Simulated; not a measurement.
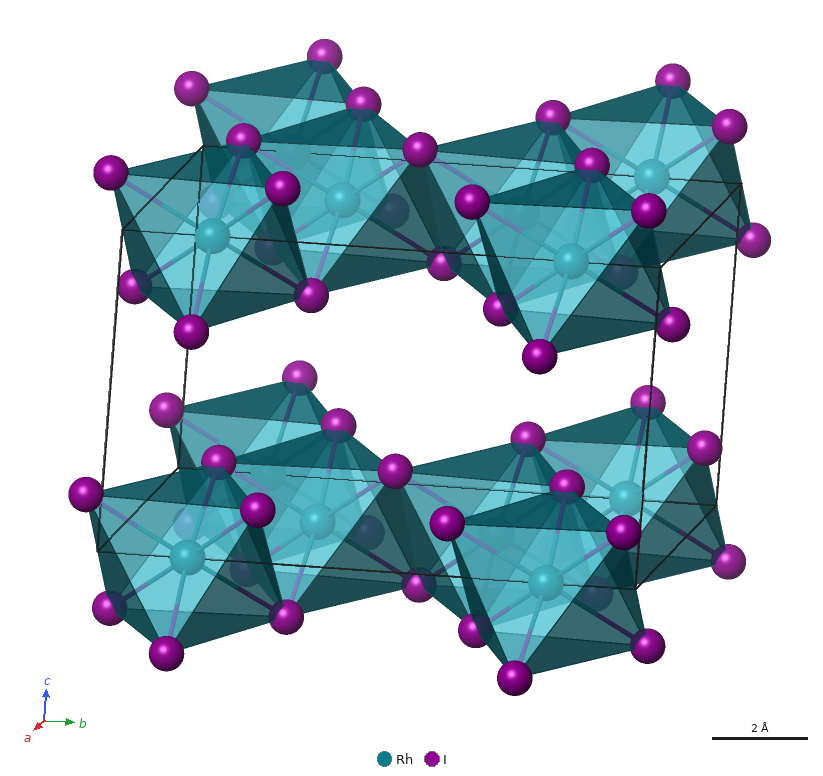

Structure drawing (polyhedral), viewed slightly off an axis. Lines trace the edges of the conventional unit cell. Some atoms of the next cells are drawn as well.

RhI₃, space group C2/m (No. 12), a = 6.799 Å, b = 11.774 Å, c = 6.836 Å, α = 90.00°, β = 107.88°, γ = 90.00°. The model was built from a structure listed in the Materials Project. Earlier steps of the study may have refined or changed the cell and positions. It was run through an electronic-structure code as a DFT input.

This one geometry was computed with an electronic-structure code (DFT, plane waves, PAW) at four levels of theory: HSE06, PBE0, r2SCAN and PBE.

> How does the band gap change with the level of theory?

PBE: a gap of 0.96 eV, indirect; r2SCAN: a gap of 1.21 eV, indirect; HSE06: a gap of 1.97 eV, indirect; PBE0: a gap of 2.67 eV, indirect.

> Collect the results in a table.

| level | cutoff (eV) | k-mesh of the run's cell | gap (eV) | pressure (GPa) |
| --- | --- | --- | --- | --- |
| HSE06 | 420 | 4×4×2 | 1.97 | 0.1 |
| PBE0 | 420 | 4×4×2 | 2.67 | 0.1 |
| r2SCAN | 500 | 4×4×4 | 1.21 | 1.0 |
| PBE | 420 | 4×4×4 | 0.96 | 1.6 |

Gaps are taken on the k-mesh or band path of each run.

Wall times with 8 atoms in the input: PBE band structure, 32 s; r2SCAN single point, 37 s; PBE0 single point, 8.1 min; HSE06 single point, 8.2 min. They ran on 4 threads of Arm Neoverse N1. Each time covers all that its run computed. The hosts were shared with other jobs. The program was a development build.
